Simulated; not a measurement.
System: ZnS, space group P6_3mc (No. 186).

Starting cell:
```xyz
4
Lattice="3.8065 0.0000 0.0000 -1.9033 3.2965 0.0000 0.0000 0.0000 6.2448" Properties=species:S:1:pos:R:3 pbc="T T T"
Zn    0.0000    2.1977    0.0021
Zn    1.9033    1.0988    3.1246
S     0.0000    2.1977    2.3397
S     1.9033    1.0988    5.4621
```

Calculation: energy, stress and cell of a relaxed crystal along a series of strains, atoms and what the cell freedom names relaxed within the symmetry; plane waves with PAW datasets, Γ-centred k mesh; energies extrapolated to zero smearing. Level: r2SCAN, no spin polarisation.

wave cutoff 500 eV; k mesh 6×6×4; occupations Gaussian; smearing width 0.02 eV; strain kind isotropic; cell freedom cell held, all vectors scaled.

Predict the energy change against strain. The strain takes the values −3, −2, −1, 0, 1, 2, 3 %.

The energy rises on both sides of the starting structure, which is therefore the lowest of these points. The energy change is 42.86 meV/atom at strain −3 % and 35.17 meV/atom at 3 %; the lowest computed point is at strain 0 % (0.00 meV/atom).

| strain (%) | energy change (meV/atom) |
| --- | --- |
| −3 | 42.86 |
| −2 | 18.40 |
| −1 | 4.44 |
| 0 | 0.00 |
| 1 | 4.18 |
| 2 | 16.16 |
| 3 | 35.17 |

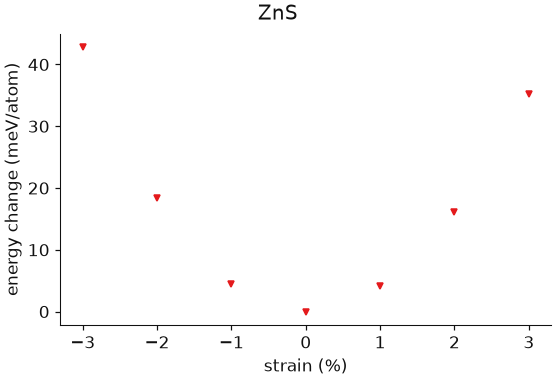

Keep in mind: coarse k mesh.

Wall times with 4 atoms in the input: r2SCAN single point, 10 s on one thread of Arm Neoverse V1; r2SCAN relaxation (6 runs), 17 to 27 s each on one thread of Intel Xeon Platinum 8259CL (Skylake/Cascade Lake). The times give a sense of scale, and aren't a controlled comparison. The hosts were shared, and the program was a development build.
